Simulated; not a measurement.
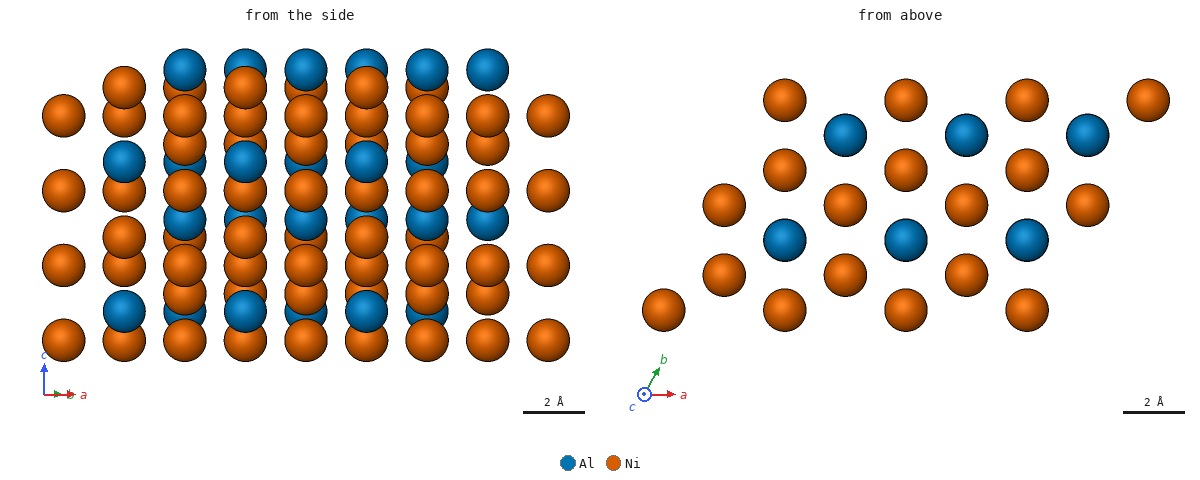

A spheres-only picture of a periodic slab, seen from the side and from above. The surface normal points up in side views; the vacuum is left out. 3×2 cells are drawn in the plane, with atoms at the edges repeated.

The cell holds 4 Al, 8 Ni.

Give the termination of both faces.

The top face ends in Al, the bottom face in Ni. The faces differ, so the slab can carry a dipole.

How far apart are the outermost atoms along the normal?

About 9 Å from the lowest to the highest atom.

Source of the structure: a structure listed in the Materials Project. The crystal was then opened or pressed together across a cut. It was the input of a calculation with the program.

At this level of theory the run's own cell isn't at rest (forces up to 1.3 eV/Å), so its distances can differ from those at equilibrium, the more so the softer the solid.

Timing: the PBE single point behind this (12 atoms in its input) took 42 s on 2 threads of Intel Xeon 6985P-C (Granite Rapids), with a peak memory of 1.5 GiB. The host was shared, so the time is rough. The program was a development build.
